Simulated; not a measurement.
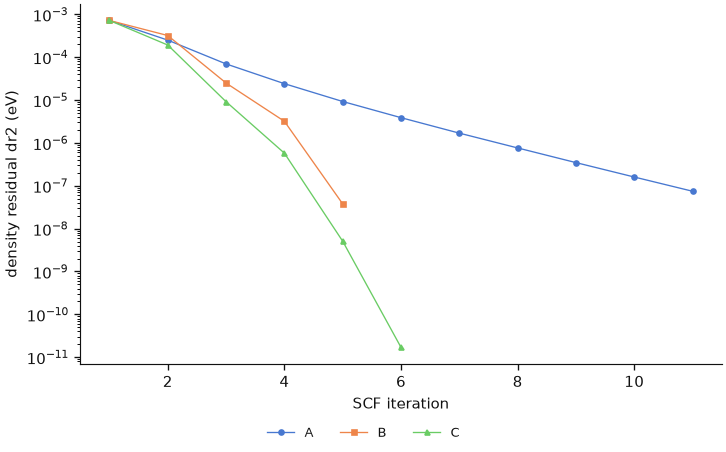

The same cell was run with different SCF settings; each curve is one run.
System: C (R-3m, 2 atoms in the cell).
Method: DFT, PBE, PAW, plane waves, scalar-relativistic; cutoff 420 eV, 11×11×11 k-mesh, Gaussian smearing of 0.1 eV.
All start from atomic densities corrected by a trained network.

A: linear mixing, beta 0.7, Kerker
B: Broyden, beta 0.3, history 8, no preconditioner
C: default SCF settings

### How did each run end?

Run B converged in 5 iterations. Run C converged in 6 iterations. Run A converged in 11 iterations.

The converged runs agree in energy within 1 meV per atom.

Timing: 3 timed runs behind this (inputs of 2 atoms) needed 0.38 to 0.46 s of wall time each, on 2 threads of Intel Xeon 6975P-C (Granite Rapids). The hosts were shared, so the times are rough. The program was a development build.
